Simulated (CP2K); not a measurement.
```
Ta O
1.0
     3.67700    0.00000    0.00000
     0.00000    3.89700    0.00000
     0.00000    0.00000    6.21700
Ta O
2 5
Direct
  0.00000 0.00000 0.00000
  0.50000 0.00000 0.50000
  0.00000 0.50000 0.00000
  0.50000 0.00000 0.00000
  0.50000 0.50000 0.50000
  0.00000 0.00000 0.68100
  0.00000 0.00000 0.31900
```

Space group Pmmm; not relaxed (largest force 0.7 eV/Å); computed pressure about 2 GPa in this cell.

Method: Kohn-Sham DFT of a periodic cell, PBE with rVV10, GTH-PBE with UZH-DZVP basis (CP2K 2026.2).

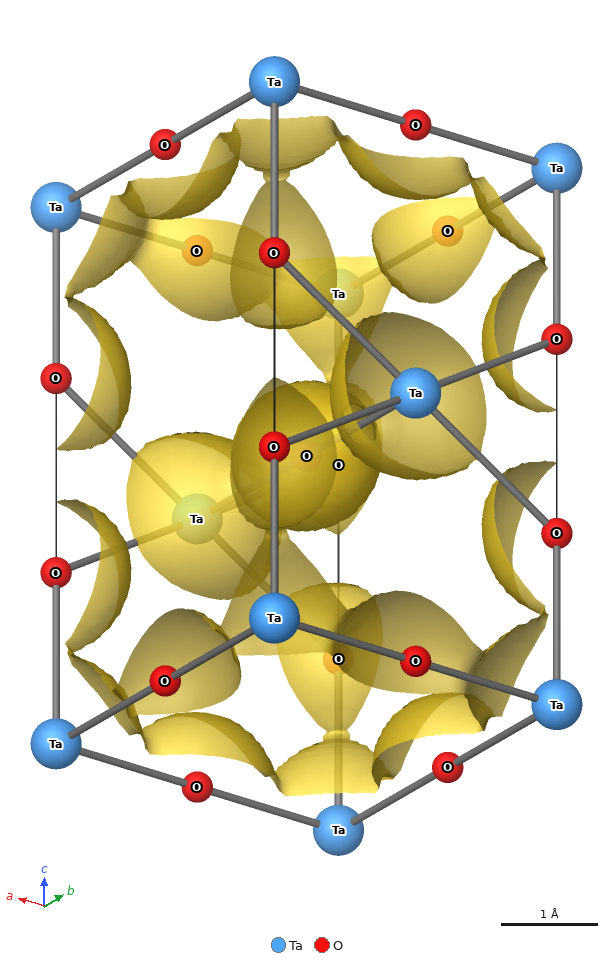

Ta2O5. Isosurface of the valence charge density (pseudo) at 0.8 e/Å³ (yellow), seen at an oblique angle. Sticks mark near contacts.

Core electrons are replaced by pseudopotentials, and the valence fields are smoothed inside the atomic spheres.

> How is the density connected at this value?

At this value the density is joined into sheets; it holds about 75 % of the electrons treated as valence. It bridges the shortest Ta–O (1.84 Å) and Ta–O (1.95 Å) contacts, where the density stays above the isovalue. On the grid the lowest density along these lines, outside the cores, is 0.94 e/Å³ (Ta–O, 1.84 Å) and 0.92 e/Å³ (Ta–O, 1.95 Å).

The CP2K run behind this (7 atoms in its input) took 90 s on one thread of Arm Neoverse V1. The command was `OMP_NUM_THREADS=1 cp2k.psmp -i ta2o5_scf.inp -o ta2o5_scf.out`. The host was shared, so the time is rough.
